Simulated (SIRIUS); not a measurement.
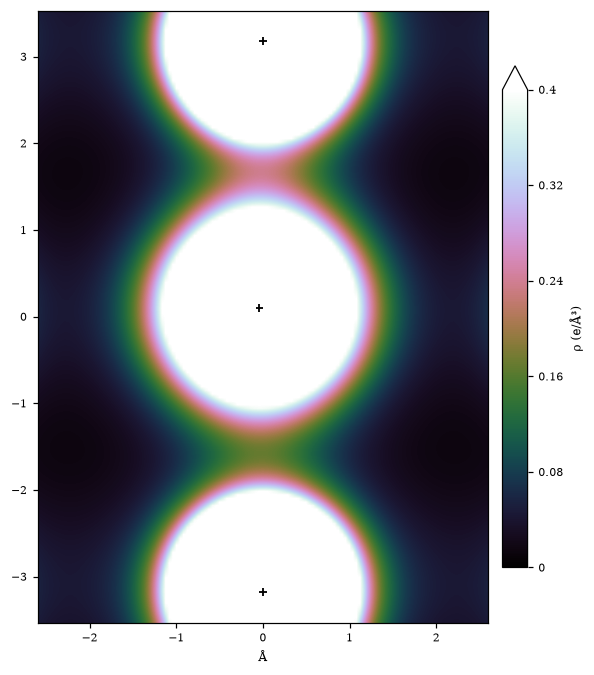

The electron density on a plane through atoms (crosses mark nuclei in the plane).

Computed with Kohn-Sham DFT of a periodic cell, PBE, all-electron FP-LAPW (SIRIUS).

Candidates:
A. Os, a = 2.71 Å, b = 2.74 Å, c = 2.75 Å, α = 90.79°, β = 119.42°, γ = 118.66°. Space group P-1.
B. InP, a = 5.86 Å, b = 5.86 Å, c = 5.86 Å, α = 90.00°, β = 90.00°, γ = 90.00°. Space group F-43m.
C. HgTe, a = 4.50 Å, b = 4.50 Å, c = 4.50 Å, α = 60.00°, β = 60.00°, γ = 60.00°. Space group P1.

> Which candidate gave the map?

Candidate C: HgTe on the (11̄0) plane of the conventional cell, which holds Hg and Te. Hg–Te (3.08 Å): the density is about 0.24 e/Å³ at the midpoint. Hg–Te (3.28 Å): ρ is about 0.17 e/Å³ halfway.

Run times: 3 timed runs behind this (PBE single point) took 49 s to 3.1 min of wall time each, on one thread of Arm Neoverse V2 or Intel Xeon 6975P-C (Granite Rapids). The hosts were shared, so the times are rough.
